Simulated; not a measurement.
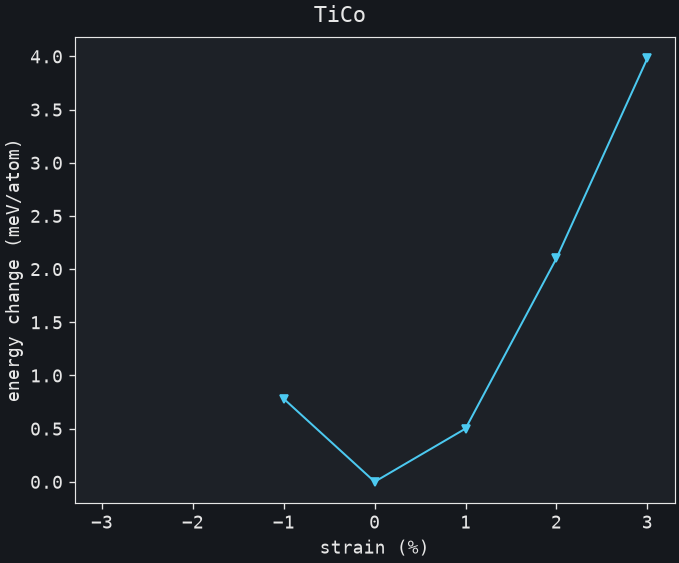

Plotted: energy change against strain for TiCo, space group Pm-3m (No. 221).

Cell as given: a = 2.938 Å, b = 2.938 Å, c = 2.938 Å, α = 90.00°, β = 90.00°, γ = 90.00°; 2 atoms.

Method: energy, stress and cell of a relaxed crystal along a series of strains, atoms and what the cell freedom names relaxed within the symmetry; plane waves with PAW datasets, Γ-centred k mesh; energies extrapolated to zero smearing. Level: PBEsol, collinear spin. The state reached is ferromagnetic.

```tsv
setting	value
wave cutoff	420 eV
k mesh	18×18×18
occupations	Gaussian
smearing width	0.1 eV
strain kind	uniaxial along a
cell freedom	lengths b and c free, angles held
```

The points at strain −3 % and −2 % are left out of the plot. What values does the calculation give there?

```json
{"strain (%)": "-3", "energy change (meV/atom)": "5.46"}
{"strain (%)": "-2", "energy change (meV/atom)": "2.66"}
```

Caveats: given cell holds a small stress on this mesh.

Wall-clock times with 2 atoms in the input: PBEsol single point, 12 s on one thread of Intel Xeon 6975P-C (Granite Rapids); PBEsol cell relaxation (6 runs), 1.8 to 3.6 min each on one thread of Arm Neoverse V2. The times give a sense of scale, and aren't a controlled comparison. The hosts were shared, and the program was a development build.
